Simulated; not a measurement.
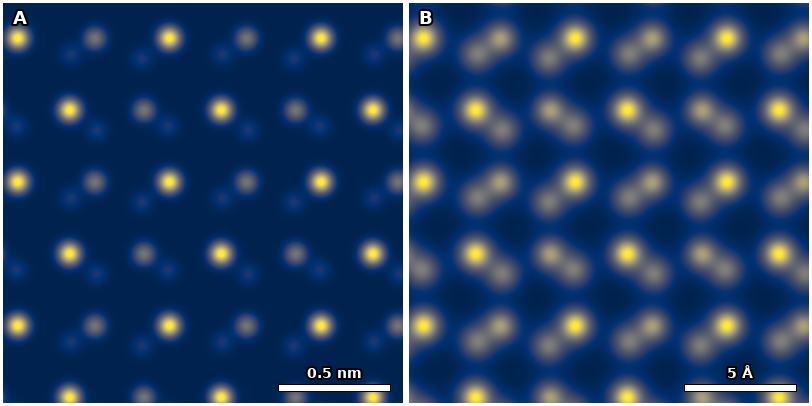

Two simulated images of the same area of InGaP2 (Pmc2_1, No. 26) along [100], with a probe of 0.81 Å. One is incoherent Z contrast (Z^1.8 per atom), the other the projected potential of neutral atoms blurred by the probe (iDPC-like, thin sample). Brightness is counted from the darkest point of the image. Structure: the end point of a relaxation with DFT PBEsol, scalar-relativistic, plane waves, PAW.

> Which panel is which, and how can one tell?

A is the Z-contrast image and B the potential image. The columns of 1 P per repeat reach about 12 % of the brightest peak (1 In) in A but about 50 % in B, mainly since the potential grows much more slowly with atomic number.

The PBEsol cell relaxation behind this (8 atoms in its input) took 3 min on one thread of Intel Xeon Platinum 8259CL (Skylake/Cascade Lake), with a peak memory of 0.63 GiB. The host was shared, so the time is rough. The program was a development build.
